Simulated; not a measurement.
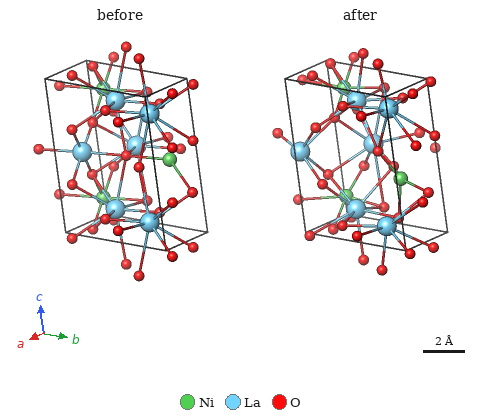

The structure of a defect cell of composition La2NiO4 before (left) and after (right) a relaxation, at one scale.

The picture is a ball-and-stick view of the cell of the calculation (origin shifted), seen slightly off an axis.

Atoms near the defect were shaken at random by about 0.03 Å in each direction, so part of the fall in energy undoes that.

These are results of an electronic-structure code, DFT PBE, scalar-relativistic, plane waves, PAW, not measurements. Settings: plane-wave cutoff 420 eV; k-point mesh 5 × 5 × 5; occupations gaussian; smearing width 0.05 eV; collinear spin; atoms relaxed in a fixed cell; force threshold 0.03 eV/Å; at most 40 steps.

Q: What changed between the two?

A: An O atom moves most: 1.63 Å along [−3 2 −1]. By element the largest moves are O 1.63 Å, La 1.08 Å, Ni 1.05 Å. The cell stays as it was. Near-neighbour distances that change, for instance: La–O 4.914 → 2.500 Å, La–O 2.342 → 4.647 Å, La–O 2.772 → 4.397 Å, La–O 4.496 → 3.015 Å. New near contacts form, among them: La–O (4.50 → 3.01 Å), La–O (4.50 → 3.15 Å), La–O (4.91 → 2.50 Å), Ni–O (2.71 → 2.01 Å). Near contacts open, among them: La–O (2.34 → 4.65 Å), La–O (2.77 → 3.78 Å), La–O (2.77 → 3.88 Å), La–O (2.77 → 4.40 Å). Among the angles between lasting bonds that change: La–O–La 179.2° → 103.2°, O–La–O 177.8° → 107.2°, O–La–O 89.4° → 156.0°. Over 24 accepted moves (25 points after the start) the energy falls by 9.838 eV per cell of the calculation. Largest force component: 14 eV/Å at the start, 0.019 eV/Å at the end. The line search rejected the trial step at point 24 of the run, counted from 0. The run took 29 min on 8 threads of Intel(R) Xeon(R) 6975P-C (Granite Rapids) (shared host), peak memory 4.1 GiB.

Limits of the set-up: the periodic images lie only 5.4 Å apart, so the values are limited by the cell's size.
